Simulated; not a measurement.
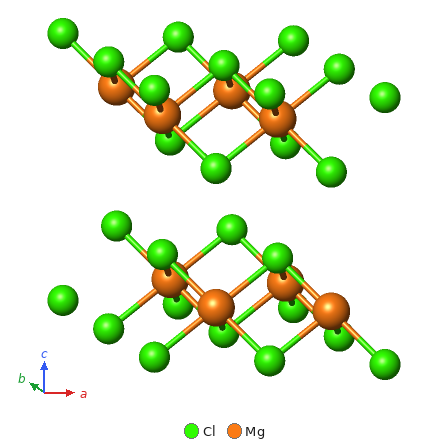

System: CO on a slab of content MgCl₂. The picture shows the clean slab (repeated in the plane, vacuum cut away).

The given structure:
```yaml
crystal:
  lattice:
    - [3.62360, 0.00000, 0.00000]
    - [-1.81180, 3.13820, 0.00000]
    - [0.00000, 0.00000, 25.61910]
  atoms:
    - { symbol: Cl, position: [0.00000, 0.00000, 0.33178] }
    - { symbol: Mg, position: [0.66667, 0.33333, 0.38550] }
    - { symbol: Cl, position: [0.33333, 0.66667, 0.43923] }
    - { symbol: Cl, position: [0.66667, 0.33333, 0.56144] }
    - { symbol: Mg, position: [0.33333, 0.66667, 0.61520] }
    - { symbol: Cl, position: [0.00000, 0.00000, 0.66914] }
```

Input of one of the runs behind the figure:
```
crystal:
  lattice:
    - [3.6236299504, 0.0, 0.0]
    - [-1.8118149752, 3.138155591, 0.0]
    - [0.0, 0.0, 28.7691282485]
  atoms:
    - { symbol: Cl, position: [0.0, 0.0, 0.2954555983] }
    - { symbol: Mg, position: [0.6666666667, 0.3333333333, 0.3432948834] }
    - { symbol: Cl, position: [0.3333333333, 0.6666666667, 0.3911341684] }
    - { symbol: Cl, position: [0.6666666667, 0.3333333333, 0.4999638725] }
    - { symbol: Mg, position: [0.3333333333, 0.6666666667, 0.5478403911] }
    - { symbol: Cl, position: [0.0, 0.0, 0.5958752897] }
    - { symbol: C, position: [0.0, 0.0, 0.6598327368] }
    - { symbol: O, position: [0.0, 0.0, 0.6998061413] }
basis:
  ecutwfc: 420
kpoints:
  mp_grid: { grid: [9, 9, 1] }
hamiltonian:
  xc: pbe
  dispersion: d3bj
scf:
  occupations: { method: gaussian, width: 0.05 }
output:
  forces: true
  eigenvalues: true
relax:
  adjacent_minimum: "off"
  f_tol: 0.03
  max_steps: 70
  constraints: [{ sites: [0, 1, 2] }]
efield:
  axis: 3
  dipole_correction: true
```

Computed with an electronic-structure code: adsorption at several starting sites on a slab cut from the named crystal, one adsorbate a surface cell, the lower planes held, the adsorption energy counts from the clean slab and the free, spin-polarised adsorbate, negative where bound, plane waves with PAW datasets, Γ-centred k mesh. Level: PBE with D3(BJ), no spin polarisation.

- crystal formula: MgCl2
- crystal space group number: 166
- Miller index h: 0
- Miller index k: 0
- Miller index l: 1
- top plane: Cl
- bottom plane: Cl
- planes: 6
- surface cell: (1, 1)
- slab thickness as cut: 8.62 Å
- vacuum: 17 Å
- surface area: 11.37 Å²
- wave cutoff: 420 eV
- k mesh: 9×9×1
- occupations: Gaussian
- smearing width: 0.05 eV
- boundary: dipole corrected
- adsorbate: CO

Sites are named by a rule of distances and placed in fractions of the cell vectors a and b; the slab's top layers relax too; key: 1 = top site at (0.00, 0.00); 2 = hollow site at (0.67, 0.33).

Predict the adsorption energy of each starting site.

Among these starts the lowest is no. 2, at −0.118 eV; no. 1 is 0.028 eV higher.

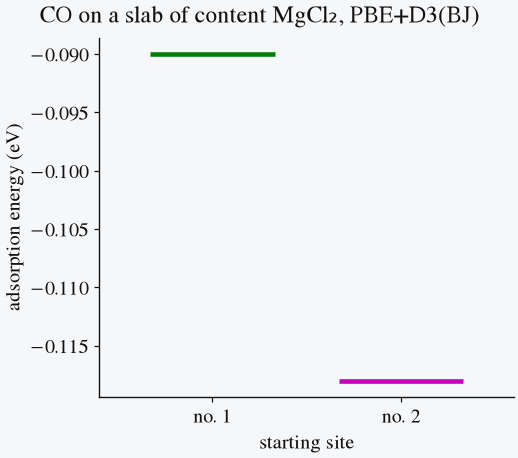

Keep in mind: odd k mesh can miss points on the zone edge.

Time and hardware: 3 timed runs behind this (PBE+D3(BJ) relaxation; inputs of 6 to 8 atoms) took 18 s to 4.8 min of wall time each, on one thread (processor not recorded). The program was a development build.
